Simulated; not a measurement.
# Al2Ru: what the fields show

```xyz
24
Lattice="4.6647 0.0000 0.0000 0.0000 7.9160 0.0000 0.0000 0.0000 8.7019" Properties=species:S:1:pos:R:3 pbc="T T T"
Al    1.1662    0.6243    2.1755
Al    3.4985    4.5822    2.1755
Al    3.4985    0.6243    6.5264
Al    1.1662    4.5822    6.5264
Al    1.1662    3.3337    2.1755
Al    3.4985    7.2917    2.1755
Al    3.4985    3.3337    6.5264
Al    1.1662    7.2917    6.5264
Al    0.0000    1.3547    0.0000
Al    2.3324    5.3127    0.0000
Al    2.3324    1.3547    4.3510
Al    0.0000    5.3127    4.3510
Al    2.3324    2.6032    0.0000
Al    0.0000    6.5612    0.0000
Al    0.0000    2.6032    4.3510
Al    2.3324    6.5612    4.3510
Ru    3.4985    1.9790    2.1755
Ru    1.1662    5.9370    2.1755
Ru    1.1662    1.9790    6.5264
Ru    3.4985    5.9370    6.5264
Ru    2.3324    0.0000    0.0000
Ru    0.0000    3.9580    0.0000
Ru    0.0000    0.0000    4.3510
Ru    2.3324    3.9580    4.3510
```

Space group Fddd; a cell that goes back to a database of computed crystals (as listed there, or changed since), not necessarily the ambient phase; computed without spin polarisation.

Level of theory: DFT LDA, scalar-relativistic, plane waves, PAW.

Core electrons are frozen (PAW), and the valence fields are smoothed inside the atomic spheres.

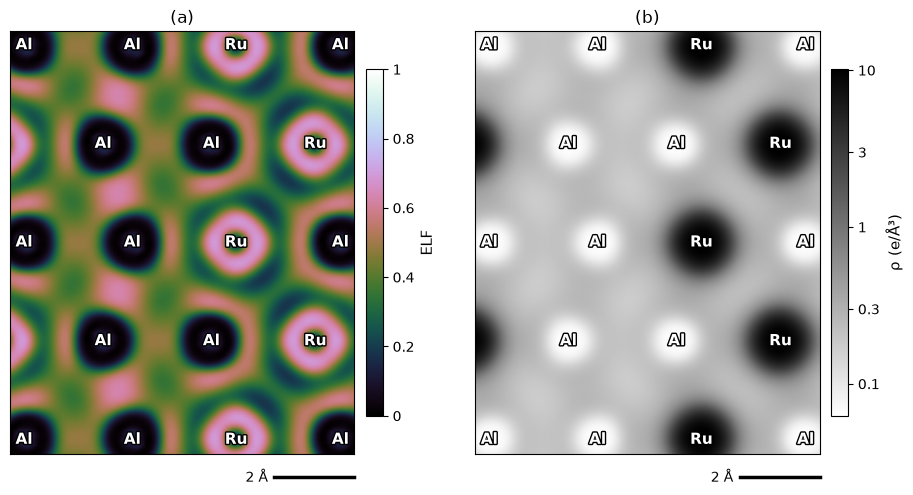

Figure 1. (a) ELF; (b) valence pseudo-density on the (101) plane of the conventional cell.

### What does the map show?

The plane passes through Al and Ru nuclei.
Al–Ru (2.55 Å): ρ is about 0.4 e/Å³ halfway; the ELF is about 0.40 at the midpoint.
Al–Al (2.57 Å): ρ is about 0.26 e/Å³ halfway; the ELF peaks at about 0.65 between the atoms.
Al–Ru (2.60 Å): the density is about 0.36 e/Å³ at the midpoint; the ELF is about 0.40 at the midpoint.
Al–Al (2.71 Å): ρ is about 0.21 e/Å³ halfway; the ELF is about 0.50 at the midpoint.
Between the atoms the lowest density in this plane is 0.17 e/Å³.
The features right at Ru lie inside the PAW spheres, where the map follows smoothed inner orbitals and isn't to be read closely.

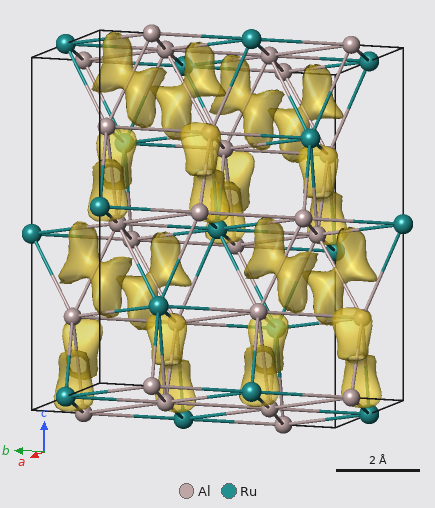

Figure 2. Isosurface of the electron localisation function at 0.6 (yellow), seen at an oblique angle. Only the valence region is drawn (cores and ρ < 0.01 e/Å³ removed). Sticks mark near contacts.

### Describe the localisation domains.

At this value the surface marks out 16 regions between bonded Al–Al atoms (shared pairs), counted in one cell of 24 atoms. Any copies at cell faces, edges or corners count once.

A run of the LDA cell relaxation behind this (6 atoms in its input) took 58 s on 2 threads of virtual AMD Turin (Zen 5), with a peak memory of 0.62 GiB. The command was `dft run input.yaml --threads 2 --pin off --max-ram 6144MiB --backend cpu --events-out ev --progress --plain --runs-dir out`. The host was shared, and the program was a development build.
